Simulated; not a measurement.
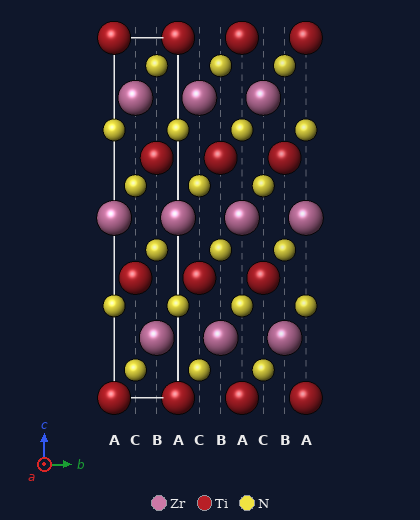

The picture looks along a close-packed row of the hexagonal mesh; c points upwards. The dashed lines mark the three columns A (0, 0), B (1/3, 2/3) and C (2/3, 1/3). The sequence starts with the first layer at or above the cell's origin.

System ZrTiN2; source of the atomic positions: the geometry relaxed with the program, DFT PBEsol, scalar-relativistic, plane waves, PAW.

List the layers of one repeat.

Ti(A) – N(C) – Zr(B) – N(A) – Ti(C) – N(B) – Zr(A) – N(C) – Ti(B) – N(A) – Zr(C) – N(B) (twelve layers in 15.15 Å).

How are the N layers alone stacked?

N layers alone: CABCAB, the cubic close-packed type.

Which positions between or in the N layers do the other atoms fill?

Zr: three octahedral sites; Ti: three octahedral sites (per hexagonal cell).

Heights of the layers:

```json
{"layer": "1", "atoms (column)": "Ti(A)", "height (Å)": "0.00", "to next (Å)": "1.17"}
{"layer": "2", "atoms (column)": "N(C)", "height (Å)": "1.17", "to next (Å)": "1.35"}
{"layer": "3", "atoms (column)": "Zr(B)", "height (Å)": "2.53", "to next (Å)": "1.35"}
{"layer": "4", "atoms (column)": "N(A)", "height (Å)": "3.88", "to next (Å)": "1.17"}
{"layer": "5", "atoms (column)": "Ti(C)", "height (Å)": "5.05", "to next (Å)": "1.17"}
{"layer": "6", "atoms (column)": "N(B)", "height (Å)": "6.23", "to next (Å)": "1.35"}
{"layer": "7", "atoms (column)": "Zr(A)", "height (Å)": "7.58", "to next (Å)": "1.35"}
{"layer": "8", "atoms (column)": "N(C)", "height (Å)": "8.93", "to next (Å)": "1.17"}
{"layer": "9", "atoms (column)": "Ti(B)", "height (Å)": "10.10", "to next (Å)": "1.17"}
{"layer": "10", "atoms (column)": "N(A)", "height (Å)": "11.28", "to next (Å)": "1.35"}
{"layer": "11", "atoms (column)": "Zr(C)", "height (Å)": "12.63", "to next (Å)": "1.35"}
{"layer": "12", "atoms (column)": "N(B)", "height (Å)": "13.98", "to next (Å)": "1.17"}
```

Cost: the PBEsol cell relaxation behind this (4 atoms in its input) took 2.2 min of wall time on one thread (processor not recorded). The program was a development build.
